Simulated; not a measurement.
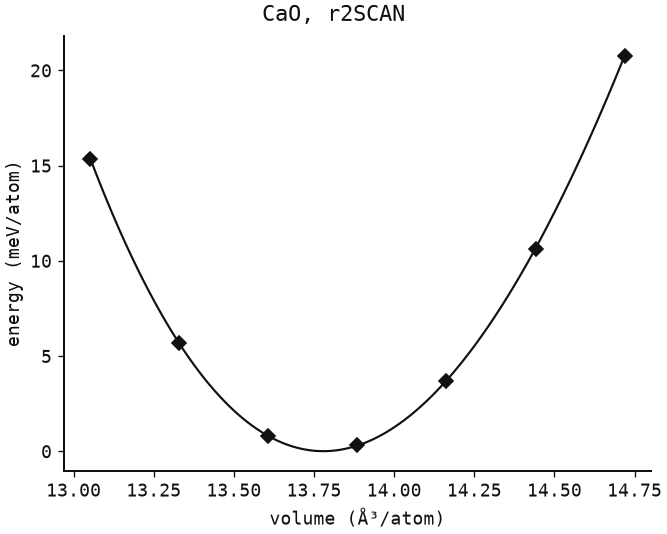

The plot gives the computed energy against volume for CaO, space group Fm-3m (No. 225).

Structure:
```
CELL_PARAMETERS angstrom
0.00000 2.40356 2.40356
2.40356 0.00000 2.40356
2.40356 2.40356 0.00000
ATOMIC_POSITIONS crystal
Ca 0.00000 0.00000 0.00000
O 0.50000 0.50000 0.50000
```

Calculation: all-electron LAPW DFT, no spin polarisation; energies at scaled volumes of the given cell, shape and fractions fixed, counted from the fit's minimum, third-order Birch-Murnaghan fit. Level: r2SCAN.

- k mesh: 10×10×10
- occupations: Fermi–Dirac
- smearing width: 0.05 eV
- potentials: all electron LAPW, scalar relativistic
- program settings: basis error eV/atom 0.001

This calculation gives: equilibrium volume 13.78 Å³/atom and bulk modulus 117 GPa.

Now O is replaced by Se on all its sites, which gives CaSe in the same structure. The second calculation uses k mesh 8×8×8. How do these quantities change?

The equilibrium volume rises from 13.78 to 26.12 Å³/atom (+90 %) and the bulk modulus falls from 117 to 52 GPa (−56 %).

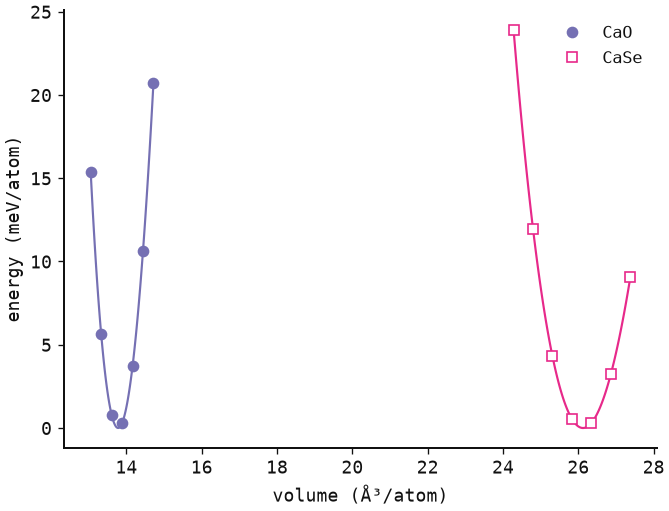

The two results together.

V0 and the bulk modulus come from third-order Birch–Murnaghan fits.

Of two timed runs behind this (r2SCAN equation of state; inputs of 2 atoms), the shorter took 49 s of wall time and the longer 57 s, on one thread of Arm Neoverse V1. The hosts were shared, and the program was a development build.
